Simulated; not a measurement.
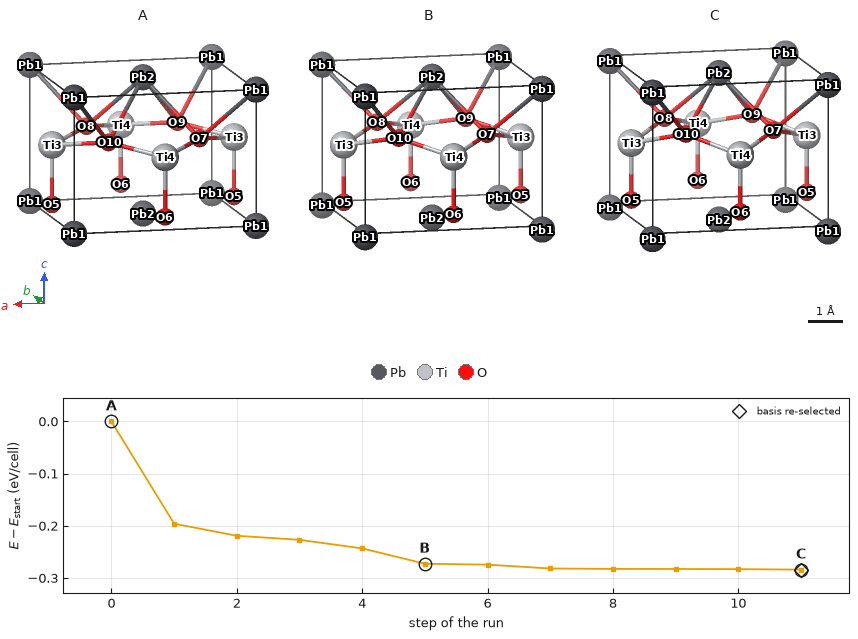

Frames of a relaxation of a crystal of TiPbO3 (set up in P4mm), marked on the history of the run. The picture is a ball-and-stick view of the cell of the calculation, seen slightly off an axis.

The start goes back to a measured structure.

Method: DFT, PAW plane waves, r2SCAN. (plane-wave cutoff 500 eV; k-point mesh 4 × 4 × 6; occupations gaussian; smearing width 0.0136 eV; collinear spin; cell and atoms relaxed; at most 80 steps)

### What happens along the run?

The largest moves relative to the cell, 0.17 Å, are those of Pb1 and Pb2. Pb1 goes along −c. By element the largest moves are Pb 0.17 Å, O 0.12 Å, Ti 0.10 Å. The drawn cell changes at constant volume: a = b 5.635 → 5.435 Å (−3.5 %), c 4.169 → 4.481 Å (+7.5 %). Near-neighbour distances that change, for instance: Ti3–O5 2.349 → 2.740 Å, Pb1–O10 2.609 → 2.477 Å, Ti3–O5 (another image) 1.820 → 1.741 Å, Ti3–O10 2.010 → 1.976 Å. Among the angles between lasting bonds that change: Ti3–O7–Ti4 164.9° → 153.1°, O7–Ti3–O8 164.9° → 153.1°, O5–Ti3–O7 97.6° → 103.5°. The space group stays P4mm (No. 99). Over 10 accepted moves (11 points after the start) the energy falls by 0.284 eV per cell of the calculation. The largest force component goes from 0.61 to 0.0012 eV/Å. The pressure goes from −8.70 to 0.02 GPa. The SCF was repeated once at an unchanged geometry on a basis and grid sized afresh for the cell, which shifted the energy by 0.9 meV per cell of the calculation at most. Energy changes below include the shifts from bases selected anew. From step 0 to 5: Pb atoms move most (0.11 Å), volume −2.4 %, energy −0.273 eV per cell of the calculation. From step 5 to 11: Pb and O atoms move most (0.05 Å), volume +2.4 %, energy −11.3 meV per cell of the calculation.

Run time: the run behind this (10 atoms in its input) took 6.4 min of wall time on 2 threads of Arm Neoverse V1, with a peak memory of 0.83 GiB. Launch command: `dft run input.yaml --threads 2 --pin off --max-ram 4096MiB --backend cpu --events-out ev --progress --plain --runs-dir out`. The host was shared, so the time is rough. The program was a development build.
